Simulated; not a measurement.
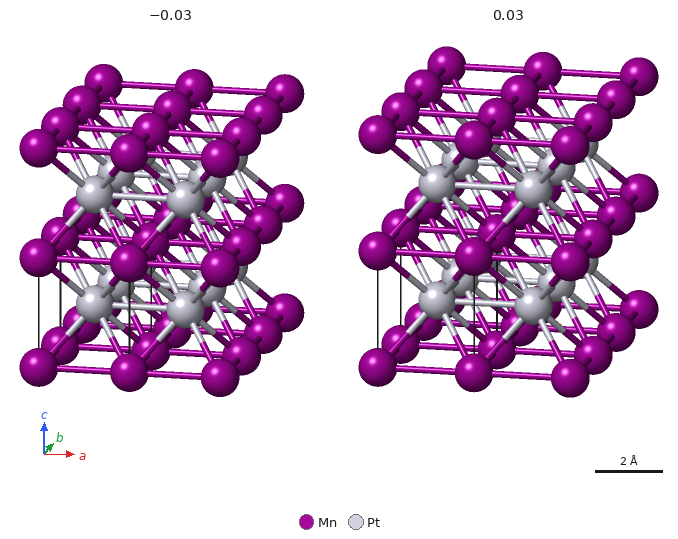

Crystalline MnPt (set up in P4/mmm), under equal strain along all axes (cell held, atoms fixed by symmetry), with energies (extrapolated to zero smearing) counted from the relaxed crystal, which is the row at zero. The picture shows the first and the last member. A ball-and-stick model of the cell of the calculation, repeated 2 × 3 × 2 with one cell outlined, seen slightly off an axis.

Computed with an electronic-structure code: DFT PBEsol, scalar-relativistic, plane waves, PAW. Set-up: plane-wave cutoff 420 eV; k-point mesh 14 × 14 × 12; occupations gaussian; smearing width 0.1 eV; collinear spin.

```json
{"strain": "−0.03", "energy (meV/atom)": "69.96", "a (Å)": "2.790", "c (Å)": "3.382"}
{"strain": "−0.02", "energy (meV/atom)": "31.26", "a (Å)": "2.819", "c (Å)": "3.417"}
{"strain": "−0.01", "energy (meV/atom)": "?", "a (Å)": "?", "c (Å)": "?"}
{"strain": "0.0", "energy (meV/atom)": "0.00", "a (Å)": "2.877", "c (Å)": "3.487"}
{"strain": "0.01", "energy (meV/atom)": "6.67", "a (Å)": "2.905", "c (Å)": "3.522"}
{"strain": "0.02", "energy (meV/atom)": "26.96", "a (Å)": "2.934", "c (Å)": "3.557"}
{"strain": "0.03", "energy (meV/atom)": "59.91", "a (Å)": "2.963", "c (Å)": "3.592"}
```

### One row is withheld. What does the calculation give there?

A parabola through three neighbouring rows (−0.03, −0.02, 0.0) gives, with Lagrange weights, (−0.3333)(69.96) + (1.0000)(31.26) + (0.3333)(0.00) = 7.94 meV/atom. The calculation gives 7.76 meV/atom (a = 2.848 Å, c = 3.452 Å). The estimate is 0.18 meV/atom too high. From the first member to the last: Mn–Mn 2.790 → 2.963 Å, Pt–Pt 2.790 → 2.963 Å, Mn–Pt 2.599 → 2.759 Å.

The whole series:

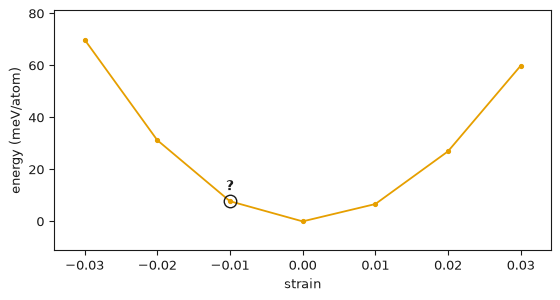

The cells carry a magnetic moment (3.8 to 4.3 μB per cell, summed over the sites, first to last member); only the order that this cell allows was tried.

Time and hardware: 7 of the runs behind this (PBEsol single point; inputs of 2 atoms) took 32 to 42 s of wall time each (median 37 s), on one thread (processor not recorded). The program was a development build.
